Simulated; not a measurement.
The calculation's input:

```
crystal:
  lattice:
    - [-3.2793907795, -5.6800714478, 5.2932331742]
    - [6.5587815588, -1.0e-10, 5.2932331742]
    - [-3.2793907794, 5.6800714478, 5.2932331742]
  atoms:
    - { symbol: Zn, position: [0.6668681372, 0.5002014705, 0.3335348039] }
    - { symbol: Zn, position: [0.5002014705, 0.3335348039, 0.6668681372] }
    - { symbol: Zn, position: [0.8335348039, 0.6668681372, 0.0002014705] }
    - { symbol: Zn, position: [0.5002014705, 0.8335348039, 0.1668681372] }
    - { symbol: Zn, position: [0.8335348039, 0.1668681372, 0.5002014705] }
    - { symbol: Zn, position: [0.0002014705, 0.3335348039, 0.1668681372] }
    - { symbol: Zn, position: [0.3335348039, 0.6668681372, 0.5002014705] }
    - { symbol: Zn, position: [0.6668681372, 0.0002014705, 0.8335348039] }
    - { symbol: Zn, position: [0.1668681372, 0.5002014705, 0.8335348039] }
    - { symbol: Zn, position: [0.1668681372, 0.0002014705, 0.3335348039] }
    - { symbol: Zn, position: [0.0002014705, 0.8335348039, 0.6668681372] }
    - { symbol: Zn, position: [0.3335348039, 0.1668681372, 0.0002014705] }
    - { symbol: Zn, position: [0.5002014705, 0.1668681372, 0.3335348039] }
    - { symbol: Zn, position: [0.3335348039, 0.0002014705, 0.6668681372] }
    - { symbol: Zn, position: [0.6668681372, 0.3335348039, 0.0002014705] }
    - { symbol: Zn, position: [0.3335348039, 0.5002014705, 0.1668681372] }
    - { symbol: Zn, position: [0.6668681372, 0.8335348039, 0.5002014705] }
    - { symbol: Zn, position: [0.8335348039, 0.0002014705, 0.1668681372] }
    - { symbol: Zn, position: [0.1668681372, 0.3335348039, 0.5002014705] }
    - { symbol: Zn, position: [0.5002014705, 0.6668681372, 0.8335348039] }
    - { symbol: Zn, position: [0.0002014705, 0.1668681372, 0.8335348039] }
    - { symbol: Zn, position: [0.0002014705, 0.6668681372, 0.3335348039] }
    - { symbol: Zn, position: [0.8335348039, 0.5002014705, 0.6668681372] }
    - { symbol: Zn, position: [0.1668681372, 0.8335348039, 0.0002014705] }
    - { symbol: O, position: [0.7932351961, 0.6265685295, 0.4599018628] }
    - { symbol: O, position: [0.6265685295, 0.4599018628, 0.7932351961] }
    - { symbol: O, position: [0.9599018628, 0.7932351961, 0.1265685295] }
    - { symbol: O, position: [0.6265685295, 0.9599018628, 0.2932351961] }
    - { symbol: O, position: [0.9599018628, 0.2932351961, 0.6265685295] }
    - { symbol: O, position: [0.1265685295, 0.4599018628, 0.2932351961] }
    - { symbol: O, position: [0.4599018628, 0.7932351961, 0.6265685295] }
    - { symbol: O, position: [0.7932351961, 0.1265685295, 0.9599018628] }
    - { symbol: O, position: [0.2932351961, 0.6265685295, 0.9599018628] }
    - { symbol: O, position: [0.2932351961, 0.1265685295, 0.4599018628] }
    - { symbol: O, position: [0.1265685295, 0.9599018628, 0.7932351961] }
    - { symbol: O, position: [0.4599018628, 0.2932351961, 0.1265685295] }
    - { symbol: O, position: [0.6265685295, 0.2932351961, 0.4599018628] }
    - { symbol: O, position: [0.4599018628, 0.1265685295, 0.7932351961] }
    - { symbol: O, position: [0.7932351961, 0.4599018628, 0.1265685295] }
    - { symbol: O, position: [0.4599018628, 0.6265685295, 0.2932351961] }
    - { symbol: O, position: [0.7932351961, 0.9599018628, 0.6265685295] }
    - { symbol: O, position: [0.9599018628, 0.1265685295, 0.2932351961] }
    - { symbol: O, position: [0.2932351961, 0.4599018628, 0.6265685295] }
    - { symbol: O, position: [0.6265685295, 0.7932351961, 0.9599018628] }
    - { symbol: O, position: [0.1265685295, 0.2932351961, 0.9599018628] }
    - { symbol: O, position: [0.1265685295, 0.7932351961, 0.4599018628] }
    - { symbol: O, position: [0.9599018628, 0.6265685295, 0.7932351961] }
    - { symbol: O, position: [0.2932351961, 0.9599018628, 0.1265685295] }
basis:
  ecutwfc: 420
  xc_grid: 2
kpoints:
  mp_grid: { grid: [3, 3, 3], shift: [0.0, 0.0, 0.0] }
hamiltonian:
  xc: pbe
scf:
  occupations: { method: gaussian, width: 0.01 }
output:
  forces: true
  stress: true
  eigenvalues: true
  write_density: true
  write_potential: true
  elf: true
  volumetric_format: npy
```

Launched as:

```sh
dft run input.yaml --threads 4 --pin off --max-ram 10240MiB --backend cpu --events-out ev --progress --plain --runs-dir out
```

Space group P6₃mc; a structure from a database of computed crystals, not necessarily the ambient phase.

These are results of DFT PBE, scalar-relativistic, plane waves, PAW, not measurements.

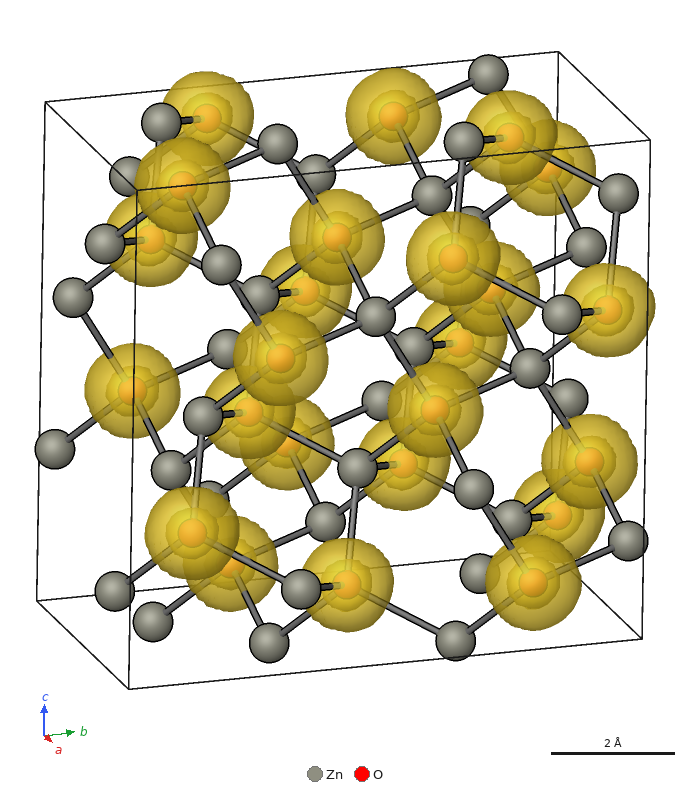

ZnO. Isosurface of the ELF at 0.75 (yellow), seen slightly off an axis. Core shells and regions of very low density are left out. Sticks mark near contacts.

Core electrons are frozen (PAW), and the valence fields are smoothed inside the atomic spheres.

Question: Where are the electrons localised?

Answer: The ELF exceeds this value in 24 regions wrapped around O (the valence shell of each), counted in one cell of 48 atoms. Any copies at cell faces, edges or corners count once. Profiles from the grid: Zn–O (2.00 Å): the ELF peaks at about 0.85 in the valence shell of O, 0.6 Å from its nucleus, and is about 0.25 at the midpoint; no localised pair shows between them.

Question: Does the calculation give a band gap?

Answer: It is gapped, with a Kohn–Sham gap of 0.74 eV on the k-point mesh, an upper bound to the gap of this method.

Time and hardware: a run of the PBE single point behind this (48 atoms in its input) needed 24 s on 4 threads of Intel Xeon 6975P-C (Granite Rapids), with a peak memory of 3.2 GiB. The host was shared with other jobs. The program was a development build.
